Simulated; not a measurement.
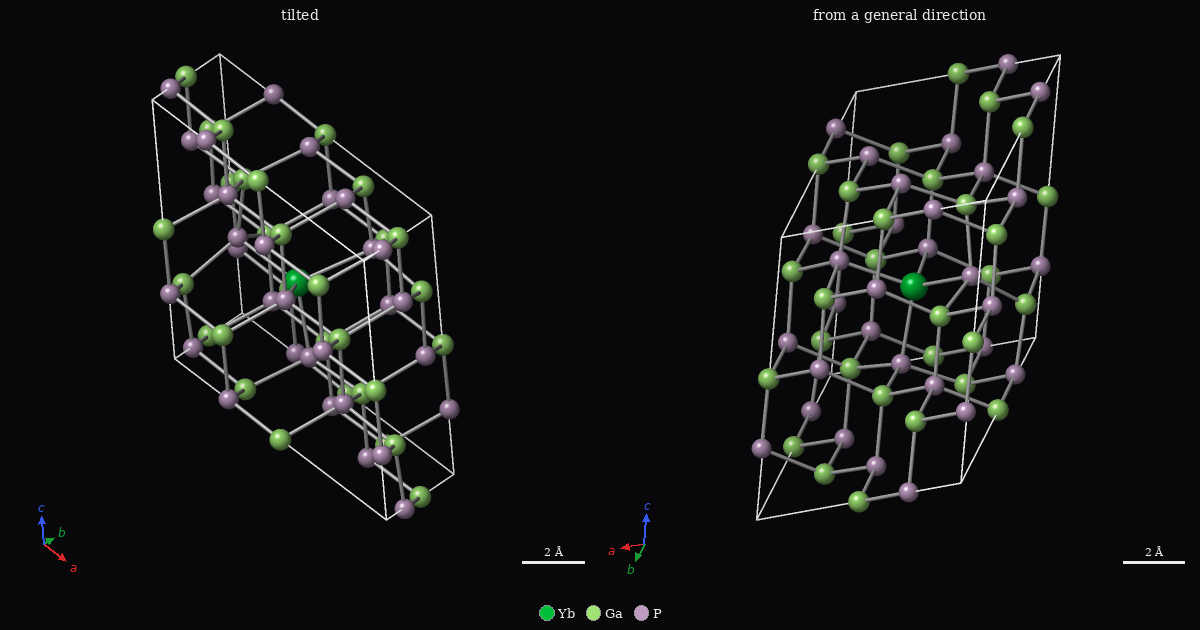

Crystal structure, ball-and-stick style, seen slightly off an axis and from a general direction. The box is the supercell; atoms on or close to its faces, edges and corners are drawn wherever they repeat. The host is GaP, in a cell of 32 sites, and the cell is neutral.

Question: What kind of defect was put in?

Answer: Ytterbium on a gallium site (a substitutional impurity). It is bonded to four P in a distorted tetrahedral arrangement at about 2.7 Å.

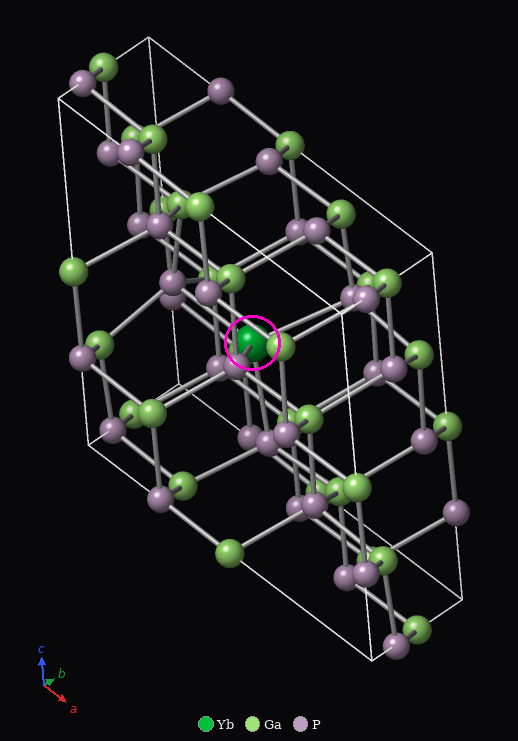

The same cell with a ring at the defect's site.

The atoms were relaxed in the host's cell with the program, DFT PBE+U, scalar-relativistic, plane waves, PAW.

Run time: the PBE+U relaxation behind this (32 atoms in its input) took 9 min (wall time) on 8 threads of Arm Neoverse V2, with a peak memory of 4.4 GiB. The machine was shared, and the program was a development build.
